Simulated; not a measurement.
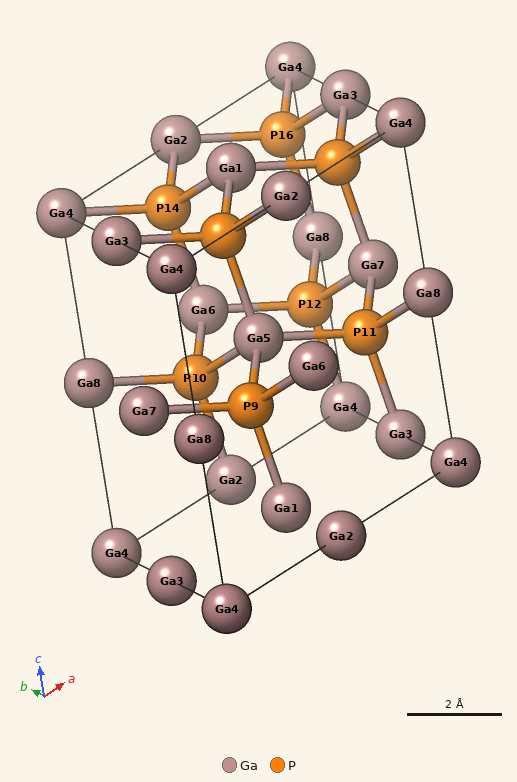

Fig. 1: The structure as given in the input (ball-and-stick view of the cell of the calculation, seen slightly off an axis; atoms are numbered from 1 in the order of the input). An atom can appear more than once, as a periodic image. Near neighbours in the periodic cell (some may lie outside the picture): Ga has 4 P at 2.38 Å; P has 4 Ga at 2.38 Å.

# GaP: one change and its effect

System: GaP (F-43m, 16 atoms in the cell).
Method of run 1: DFT PBE, scalar-relativistic, plane waves, PAW, no spin polarisation.

The structure derives from a Materials Project entry. Text and figures count atoms from 1; the logs count them from 0 in places.

**Input file, run 1**
```yaml
crystal:
  lattice:
    - [0.0, 5.5051169764, -5.5051169764]
    - [5.5051169764, 5.5051169764, 0.0]
    - [5.5051169764, 0.0, -5.5051169764]
  atoms:
    - { symbol: Ga, position: [0.5, 0.5, 0.0] }
    - { symbol: Ga, position: [0.5, 0.0, 0.0] }
    - { symbol: Ga, position: [1.0, 0.5, 0.0] }
    - { symbol: Ga, position: [1.0, 0.0, 0.0] }
    - { symbol: Ga, position: [0.5, 0.5, 0.5] }
    - { symbol: Ga, position: [0.5, 0.0, 0.5] }
    - { symbol: Ga, position: [1.0, 0.5, 0.5] }
    - { symbol: Ga, position: [1.0, 0.0, 0.5] }
    - { symbol: P, position: [0.375, 0.375, 0.375] }
    - { symbol: P, position: [0.375, 0.875, 0.375] }
    - { symbol: P, position: [0.875, 0.375, 0.375] }
    - { symbol: P, position: [0.875, 0.875, 0.375] }
    - { symbol: P, position: [0.375, 0.375, 0.875] }
    - { symbol: P, position: [0.375, 0.875, 0.875] }
    - { symbol: P, position: [0.875, 0.375, 0.875] }
    - { symbol: P, position: [0.875, 0.875, 0.875] }
basis:
  ecutwfc: 420
  xc_grid: 2
kpoints:
  mp_grid: { grid: [2, 2, 2], shift: [0.0, 0.0, 0.0] }
hamiltonian:
  xc: pbe
scf:
  occupations: { method: gaussian, width: 0.01 }
output:
  forces: true
  stress: true
  eigenvalues: true
```

Command:
```bash
dft run input.yaml --threads 4 --pin off --max-ram 10240MiB --backend cpu --events-out ev --progress --plain --runs-dir out
```

Hardware: 4 threads of Oxide Virtual Turin-like (Zen 5), 32 GiB of memory available, shared host.

**Output, shortened to warnings, some set-up lines, iterations and results (run 1)**
```
Basis set: ecut = 420 eV, 6423 PW (Γ), exchange–correlation on 108×108×108 points (8 copies of the dense FFT grid, shifted against one another)
Symmetry: 192 space group operations
k-points: 3 of 8
Initial density: superposition of atomic densities (neutral atoms: chi_scale 0, normalization atom), corrected by the library's trained network
[...]
SCF iter   1: F=—  HF=-36315.379247 eV  |F-HF|=—  |Δ(HF+E_count)|=         —  Δρ=1.60e-3  dr2=5.13e-3  ethr=1.77e-3  ⟨swp⟩=7.7  Hψ=1091  notcnv=0  defer=2
SCF iter   2: F=—  HF=-36315.364667 eV  |F-HF|=—  |Δ(HF+E_count)|=   1.46e-2  Δρ=6.14e-4  dr2=1.60e-3  ethr=3.57e-6  ⟨swp⟩=3.0  Hψ=622  notcnv=0  defer=21
SCF iter   3: F=—  HF=-36315.364219 eV  |F-HF|=—  |Δ(HF+E_count)|=   4.48e-4  Δρ=2.96e-4  dr2=2.07e-4  ethr=1.11e-6  ⟨swp⟩=2.0  Hψ=486  notcnv=0  defer=12
SCF iter   4: F=—  HF=-36315.364306 eV  |F-HF|=—  |Δ(HF+E_count)|=   8.70e-5  Δρ=1.60e-4  dr2=4.98e-5  ethr=1.44e-7  ⟨swp⟩=2.0  Hψ=294  notcnv=0  defer=12
SCF iter   5: F=—  HF=-36315.364265 eV  |F-HF|=—  |Δ(HF+E_count)|=   4.04e-5  Δρ=5.37e-5  dr2=5.42e-6  ethr=3.46e-8  ⟨swp⟩=3.0  Hψ=488  notcnv=0  defer=12
SCF iter   6: F=—  HF=-36315.364267 eV  |F-HF|=—  |Δ(HF+E_count)|=   1.57e-6  Δρ=1.10e-5  dr2=2.66e-7  ethr=3.77e-9  ⟨swp⟩=2.0  Hψ=459  notcnv=0  defer=12
SCF iter   7: F=-36315.364267 eV  HF=-36315.364267 eV  |F-HF|=2.55e-9  |Δ(HF+E_count)|=   1.02e-7  Δρ=1.43e-6  dr2=7.84e-9  ethr=6.94e-11  ⟨swp⟩=12.0  Hψ=1249  notcnv=0
SCF 1 converged in 7 iterations: F = -36315.364267 eV  dr2 = 7.84e-9
SCF converged after 7 iterations
Free energy (F): -36315.364267 eV
Harris-Foulkes:  -36315.364267 eV  (|F-HF|=2.55e-9)
Internal energy: -36315.364267 eV  (E = F + TS)
E sigma→0 (E₀):  -36315.364267 eV
Fermi energy:    7.541613 eV
--- Per-component energies (eV) ---
  E_band       = -506.402381
  E_kinetic    = 1486.740836
  E_local      = -17769.138484  (includes V_loc(G=0)·N_el)
  E_nonlocal   = 3672.610158
  E_hartree    = 8205.562333
  E_xc         = -1042.681100
  E_vxc        = -947.633372  (∫ρ·V_xc dr)
  E_paw        = -20471.481127  (= ΣΔE_a)
  E_vpaw       = -3360.092101  (= ΣTr[D̂ρ^β])
  E_aug_tail   = -0.000691  (compensation charges beyond the density's cutoff)
  E_ewald      = -10396.976191
  E_smearing   = -0.000000  (= −TS)
  E_closure    = 0.000000  (closes the sum)
  Σ components = -36315.364267   (vs F -36315.364267, Δ=0.00e0)
--- Forces (eV/Å), atoms counted from 1 ---
  atom   1  Ga    -0.00000000    -0.00000000    -0.00000000
  atom   2  Ga    -0.00000000    -0.00000000     0.00000000
  atom   3  Ga    -0.00000000    -0.00000000    -0.00000000
  atom   4  Ga    -0.00000000    -0.00000000     0.00000000
  atom   5  Ga    -0.00000000    -0.00000000     0.00000000
  atom   6  Ga    -0.00000000    -0.00000000     0.00000000
  atom   7  Ga    -0.00000000    -0.00000000    -0.00000000
  atom   8  Ga    -0.00000000    -0.00000000    -0.00000000
  atom   9  P      0.00000000    -0.00000000    -0.00000000
  atom  10  P      0.00000000    -0.00000000     0.00000000
  atom  11  P      0.00000000    -0.00000000     0.00000000
  atom  12  P      0.00000000     0.00000000     0.00000000
  atom  13  P      0.00000000    -0.00000000     0.00000000
  atom  14  P      0.00000000    -0.00000000    -0.00000000
  atom  15  P      0.00000000     0.00000000    -0.00000000
  atom  16  P      0.00000000     0.00000000     0.00000000
  max |Σ_I F_I| component: 3.12e-16 eV/Å
--- Stress (GPa, compression-positive) ---
        0.403311       0.000000      -0.000000
        0.000000       0.403311      -0.000000
        0.000000      -0.000000       0.403311
  P = ⅓ Tr σ = 0.4033 GPa (4.033 kbar)
```

Run 2 used a changed input.

**The two runs side by side**

| quantity | run 1 | run 2 |
| --- | --- | --- |
| outcome | converged | converged |
| free energy per atom (eV) | −2269.7103 | −2269.7122 |
| gap on the mesh (eV) | 1.57 | 2.60 |
| pressure (GPa) | 0.40 | 0.35 |
| largest force (eV/Å) | 0.000 | 0.535 |
| SCF iterations | 7 | 8 |
| irreducible k-points | 3 | 1 |
| plane waves at Γ | 6423 | 6423 |
| wall time (shared host) | 1.9 s | 1.7 s |

Which change of the input explains these differences?

The change (lines with − go, lines with + come):
```diff
-  mp_grid: { grid: [2, 2, 2], shift: [0.0, 0.0, 0.0] }
+  mp_grid: { grid: [1, 1, 1], shift: [0.5, 0.5, 0.5] }
```

The free energy of run 2 is 1.9 meV per atom lower, which measures how much it depends on this numerical setting. The gap on the mesh goes from 1.57 to 2.60 eV. The largest force goes from 0.000 to 0.535 eV/Å. The SCF takes 8 iterations against 7. The irreducible k-points go from 3 to 1.

**Output, shortened to warnings, some set-up lines, iterations and results (run 2)**
```
Basis set: ecut = 420 eV, 6423 PW (Γ), exchange–correlation on 108×108×108 points (8 copies of the dense FFT grid, shifted against one another)
Symmetry: 48 space group operations
k-points: 1
Initial density: superposition of atomic densities (neutral atoms: chi_scale 0, normalization atom), corrected by the library's trained network
[...]
SCF iter   1: F=—  HF=-36315.491544 eV  |F-HF|=—  |Δ(HF+E_count)|=         —  Δρ=1.39e-2  dr2=5.39e-1  ethr=1.77e-3  ⟨swp⟩=8.0  Hψ=386  notcnv=0
SCF iter   2: F=—  HF=-36315.402612 eV  |F-HF|=—  |Δ(HF+E_count)|=   8.89e-2  Δρ=7.90e-3  dr2=1.75e-1  ethr=3.75e-4  ⟨swp⟩=2.0  Hψ=110  notcnv=0  defer=5
SCF iter   3: F=—  HF=-36315.401543 eV  |F-HF|=—  |Δ(HF+E_count)|=   1.07e-3  Δρ=2.26e-3  dr2=1.18e-2  ethr=1.21e-4  ⟨swp⟩=3.0  Hψ=168  notcnv=0  defer=3
SCF iter   4: F=—  HF=-36315.392872 eV  |F-HF|=—  |Δ(HF+E_count)|=   8.67e-3  Δρ=7.62e-4  dr2=2.13e-3  ethr=8.18e-6  ⟨swp⟩=2.0  Hψ=160  notcnv=0  defer=3
SCF iter   5: F=—  HF=-36315.394563 eV  |F-HF|=—  |Δ(HF+E_count)|=   1.69e-3  Δρ=2.43e-4  dr2=1.46e-4  ethr=1.48e-6  ⟨swp⟩=3.0  Hψ=160  notcnv=0  defer=3
SCF iter   6: F=—  HF=-36315.394601 eV  |F-HF|=—  |Δ(HF+E_count)|=   3.81e-5  Δρ=6.06e-5  dr2=1.13e-5  ethr=1.01e-7  ⟨swp⟩=2.0  Hψ=152  notcnv=0  defer=3
SCF iter   7: F=—  HF=-36315.394584 eV  |F-HF|=—  |Δ(HF+E_count)|=   1.69e-5  Δρ=1.08e-5  dr2=4.80e-7  ethr=7.82e-9  ⟨swp⟩=2.0  Hψ=112  notcnv=0  defer=3
SCF iter   8: F=-36315.394585 eV  HF=-36315.394585 eV  |F-HF|=5.34e-8  |Δ(HF+E_count)|=   4.57e-7  Δρ=4.07e-6  dr2=4.19e-8  ethr=6.94e-11  ⟨swp⟩=13.0  Hψ=395  notcnv=0
SCF 1 converged in 8 iterations: F = -36315.394585 eV  dr2 = 4.19e-8
SCF converged after 8 iterations
Free energy (F): -36315.394585 eV
Harris-Foulkes:  -36315.394585 eV  (|F-HF|=5.34e-8)
Internal energy: -36315.394585 eV  (E = F + TS)
E sigma→0 (E₀):  -36315.394585 eV
Fermi energy:    7.418725 eV
--- Per-component energies (eV) ---
  E_band       = -506.263672
  E_kinetic    = 1486.401533
  E_local      = -17768.824444  (includes V_loc(G=0)·N_el)
  E_nonlocal   = 3672.660465
  E_hartree    = 8205.816592
  E_xc         = -1042.950734
  E_vxc        = -947.951712  (∫ρ·V_xc dr)
  E_paw        = -20471.521115  (= ΣΔE_a)
  E_vpaw       = -3360.168076  (= ΣTr[D̂ρ^β])
  E_aug_tail   = -0.000691  (compensation charges beyond the density's cutoff)
  E_ewald      = -10396.976191
  E_smearing   = -0.000000  (= −TS)
  E_closure    = 0.000000  (closes the sum)
  Σ components = -36315.394585   (vs F -36315.394585, Δ=0.00e0)
--- Forces (eV/Å), atoms counted from 1 ---
  atom   1  Ga    -0.30877793    -0.30877793     0.30877793
  atom   2  Ga    -0.30877793    -0.30877793     0.30877793
  atom   3  Ga    -0.30877793    -0.30877793     0.30877793
  atom   4  Ga    -0.30877793    -0.30877793     0.30877793
  atom   5  Ga    -0.30877793    -0.30877793     0.30877793
  atom   6  Ga    -0.30877793    -0.30877793     0.30877793
  atom   7  Ga    -0.30877793    -0.30877793     0.30877793
  atom   8  Ga    -0.30877793    -0.30877793     0.30877793
  atom   9  P      0.30878945     0.30878945    -0.30878945
  atom  10  P      0.30878945     0.30878945    -0.30878945
  atom  11  P      0.30878945     0.30878945    -0.30878945
  atom  12  P      0.30878945     0.30878945    -0.30878945
  atom  13  P      0.30878945     0.30878945    -0.30878945
  atom  14  P      0.30878945     0.30878945    -0.30878945
  atom  15  P      0.30878945     0.30878945    -0.30878945
  atom  16  P      0.30878945     0.30878945    -0.30878945
  max |Σ_I F_I| component: 9.22e-5 eV/Å
--- Stress (GPa, compression-positive) ---
        0.349344      -5.822428       5.822428
       -5.822428       0.349344       5.822428
        5.822428       5.822428       0.349344
  P = ⅓ Tr σ = 0.3493 GPa (3.493 kbar)
```

For run 2: These settings are looser than, or depart from, a standard set-up, so the numbers are not reference values for this system. The mesh needn't hold the band edges, so the true gap of this method can differ.
